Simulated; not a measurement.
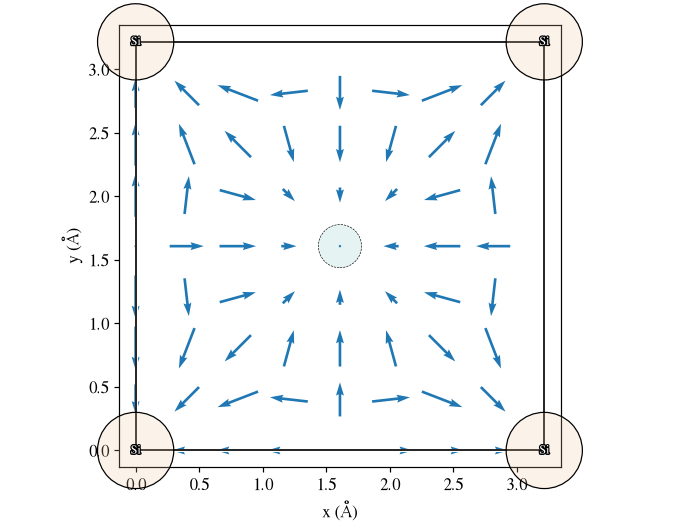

H on a Si₂Mo(001) slab cut from the I4/mmm phase, its upper half relaxed before the scan (6 atoms of substrate and one adsorbate in a 1 × 1 cell). H is moved over the surface cell; relaxed at each place: the height of the adsorbate's atoms; substrate rigid; the origin of the map has the adsorbate above Si6. Places are given modulo a cell vector. The map is drawn in real space over the plane of the surface. The scan uses an 8 × 8 grid; 15 points were computed and 49 follow by symmetry. With one adsorbate in each 1 × 1 cell, its nearest image is 3.2 Å away, so neighbouring adsorbates interact. Level of theory: DFT PBE, scalar-relativistic, plane waves, PAW. Settings: cutoff 420 eV, k-mesh 8×8×1, gaussian smearing 0.1 eV, no spin polarisation.

The picture shows arrows along the force (downhill), their lengths compressed, labelled circles for the atoms of the top layer and small ones for the second layer, the outline of one cell of the plane.

**The arrows alone are given. Where are the wells?**

The arrows converge at the top site over a surface Si atom, (0/8, 0/8) of the cell vectors; a fourfold hollow over a second-layer Mo atom, (4/8, 4/8) of the cell vectors (0.60 eV up) (read from the interpolated surface).

The energy map of the same scan:

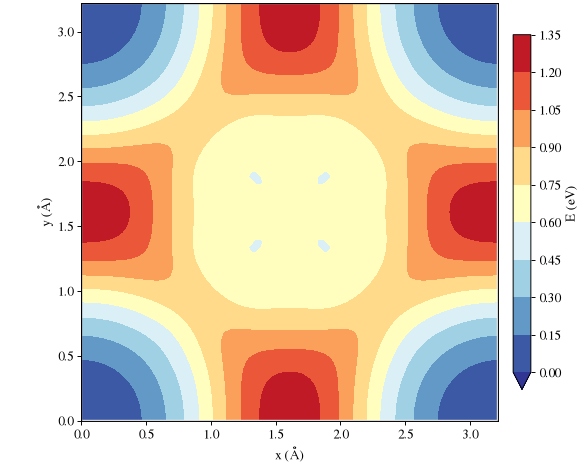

Energies are in eV, from the lowest grid point; between grid points the surface is interpolated.

PAW datasets: the set soft_1.

Cost: the run behind this (7 atoms in its input) needed 30 min of wall time on one thread of Arm Neoverse N1. Command: `dft run input.yaml --threads 1 --pin off --max-ram 3072MiB --backend cpu --events-out ev --progress --plain --runs-dir out`. The host was shared, so the time is rough. The program was a development build.
